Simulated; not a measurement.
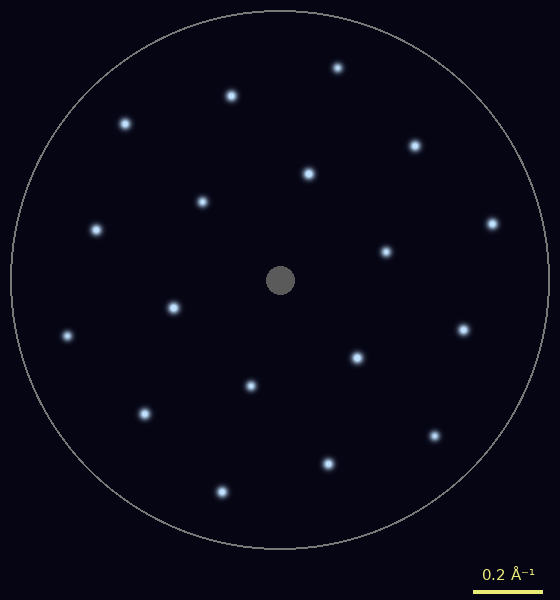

Simulated LEED pattern at 140 eV and normal incidence, from the upper face of a slab model. Spot positions follow from the surface net; brightness is a rough single-scattering estimate from the outer layers, good only for telling present from absent.

Question: Find the real-space surface cell from the pattern.

Answer: The spots form a hexagonal reciprocal net with shortest vectors 0.322 and 0.322 Å⁻¹ at 60.0°. The primitive real-space mesh has edges 3.58 and 3.58 Å at 60.0° (or its supplement) and area 11.1 Å².

The slab has composition PtS2 (12 atoms a cell, 2.4 Å thick). Structure: the end point of a relaxation in a fixed cell under constraints with DFT PBE+D3(BJ), scalar-relativistic, plane waves, PAW.

Run time: a run of the PBE+D3(BJ) relaxation behind this (12 atoms in its input) took 19 s on 2 threads of Intel Xeon Platinum 8488C (Sapphire Rapids), with a peak memory of 1.1 GiB. The host was shared, and the program was a development build.
